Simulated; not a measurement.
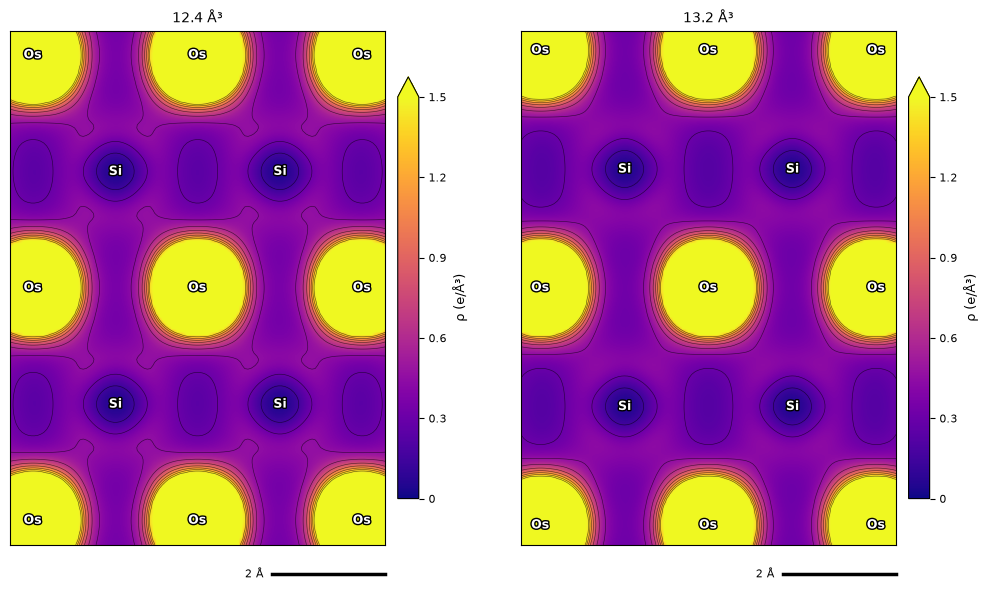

SiOs. The valence charge density (pseudo) of cells scaled evenly to different volumes (given per atom above each panel), on the (110) plane of each (indices in the axes of the cell below), at one length scale and on one colour scale.

A structure from a database of computed crystals, not necessarily the ambient phase.

Computed with Kohn-Sham DFT of a periodic cell, PBE, built-in PAW.

In a PAW calculation such maps are meaningful between the atoms, not at the nuclei.

The largest cell:

```
Os Si
1.0
     2.97645    0.00000    0.00000
     0.00000    2.97645    0.00000
     0.00000    0.00000    2.97645
Os Si
1 1
Direct
  0.00000 0.00000 0.00000
  0.50000 0.50000 0.50000
```

| volume (Å³/atom) | Si–Os contact in the plane (Å) | ρ at its midpoint (e/Å³) | pressure (GPa) | 
| --- | --- | --- | --- |
| 12.42 | 2.527 | 0.508 | 13.2 | 
| 12.68 | 2.544 | ? | ? | 
| 13.18 | 2.578 | 0.468 | −5.0 | 

Q: What values belong in the row with question marks?

A: Over the known rows ln ρ falls by 1.61 per Å of Si–Os distance (the line through the two), which gives 0.494 e/Å³ at 2.544 Å; the calculation gives 0.495 e/Å³. For the pressure, a straight line in volume between the neighbouring rows gives 7.0 GPa; the calculation gives 6.4, lower because pressure rises ever faster on compression.

Cost: 3 timed runs behind this (PBE single point; inputs of 2 atoms) took 1.1 to 1.2 s of wall time each, on one thread of Intel Xeon at 2.3 GHz. Launch command: `dft run input.yaml --threads 1 --pin off --max-ram 3584MiB --backend cpu --events-out ev --progress --plain --runs-dir out`. The hosts were shared with other jobs. The program was a development build.
